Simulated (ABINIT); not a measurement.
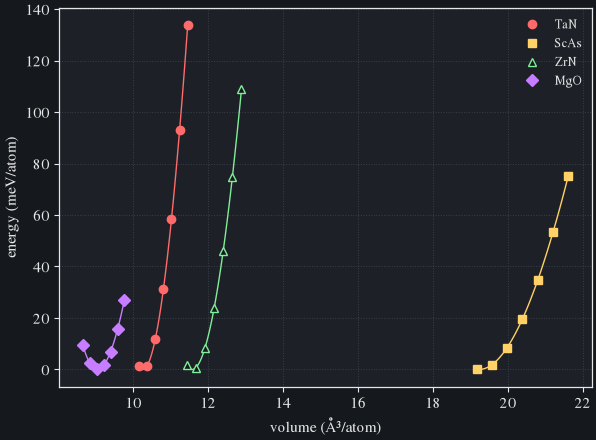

The figure shows the energy against volume, with one curve for each compound, for MgO, ScAs, TaN and ZrN (all in space group Fm-3m (No. 225)).

Calculation (ABINIT 10.8.3): plane-wave DFT, no spin polarisation; energies at scaled volumes of the given cell, shape and fractions fixed, counted from the fit's minimum, third-order Birch-Murnaghan fit. Level: LDA-PZ.

occupations Fermi–Dirac; smearing width 0.05 eV; potentials JTH PAW LDA v2.0.

Settings that differ: TaN: wave cutoff 680 eV, k mesh 10×10×10; ScAs: wave cutoff 408 eV, k mesh 8×8×8; ZrN: wave cutoff 680 eV, k mesh 10×10×10; MgO: wave cutoff 626 eV, k mesh 11×11×11.

Q: Order the curves by fitted equilibrium volume, smallest first.

A: MgO 9.051, TaN 10.266, ZrN 11.583, ScAs 19.233 Å³/atom.

Q: Order the curves by fitted bulk modulus, smallest first.

A: ScAs 99.0, MgO 171.5, ZrN 282.7, TaN 376.5 GPa.

Note: the fit and the printed pressures may not fully agree, or the minimum may lie near the end of the range (ScAs); pressures at fixed basis lie under the slope of the energies; the cutoff is too low for a sound stress, which is left out (TaN, ZrN).

Timing: 4 timed runs behind this (LDA-PZ equation of state; inputs of 2 atoms) took 75 s to 2.2 min of wall time each, on one thread of Arm Neoverse V1 or Arm Neoverse V2. Launch command: `abinit run.abi > log 2>&1`. The hosts were shared, so the times are rough.
